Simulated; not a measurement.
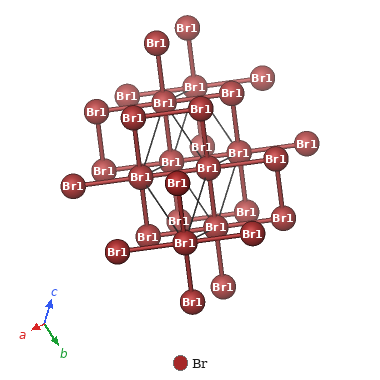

The system is Br (I4/mmm, No. 139; 1 atom in the cell); the picture shows the reference structure. The energy is mapped over two homogeneous strains (x along [1 0 0], y along [0 1 0], z along [0 0 1] of the conventional cell). Coordinates scanned: (1) equal engineering shear yz, xz and xy; (2) equal normal strain along x, y and z. Nothing is relaxed (symmetry fixes all fractional coordinates). The grid has 7 × 7 points. Points are written as (first, second). All energies are given in meV/atom relative to the lowest grid point. The runs have no spin polarisation; a magnetic state may lie lower. Theory: DFT PBE+D3(BJ), scalar-relativistic, plane waves, PAW. Settings: cutoff 420 eV, k-mesh 22×22×22, gaussian smearing 0.15 eV, no spin polarisation.

Its coordinates:

```
CELL_PARAMETERS angstrom
-1.42165 1.42165 3.55321
1.42165 -1.42165 3.55321
1.42165 1.42165 -3.55321
ATOMIC_POSITIONS crystal
Br 0.00000 0.00000 0.00000
```

Range: equal engineering shear yz, xz and xy from −4.00 to 4.00 %; equal normal strain along x, y and z from −5.00 to 5.00 %.

> What landscape does the calculation give?

The lowest grid point is at (0.00 %, 0.00 %). The highest grid point, (−4.00 %, −5.00 %), lies 93 meV/atom above the lowest.

| second ↓, first → | −4.00 | −2.67 | −1.33 | 0.00 | 1.33 | 2.67 | 4.00 |
| --- | --- | --- | --- | --- | --- | --- | --- |
| 5.00 | 63 | 62 | 61 | 61 | 61 | 62 | 63 |
| 3.33 | 31 | 30 | 29 | 29 | 29 | 30 | 31 |
| 1.67 | 10 | 9 | 8 | 8 | 8 | 9 | 10 |
| 0.00 | 2 | 1 | 0 | 0 | 0 | 1 | 2 |
| −1.67 | 11 | 10 | 9 | 9 | 9 | 9 | 10 |
| −3.33 | 39 | 38 | 38 | 37 | 38 | 38 | 39 |
| −5.00 | 93 | 92 | 91 | 91 | 91 | 92 | 92 |

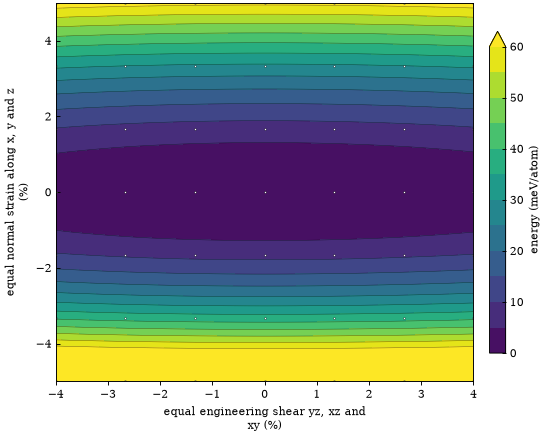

The picture shows filled contours, dots at the grid points, one colour for all values above the top of the scale. Between grid points the surface is interpolated.

Each point was launched as `dft run input.yaml --threads 1 --pin off --max-ram 2048MiB --backend cpu --events-out ev --progress --plain --runs-dir out`. The whole map (49 points run) took 15 min on 1 thread of Intel(R) Xeon(R) 6975P-C (Granite Rapids) (shared host).
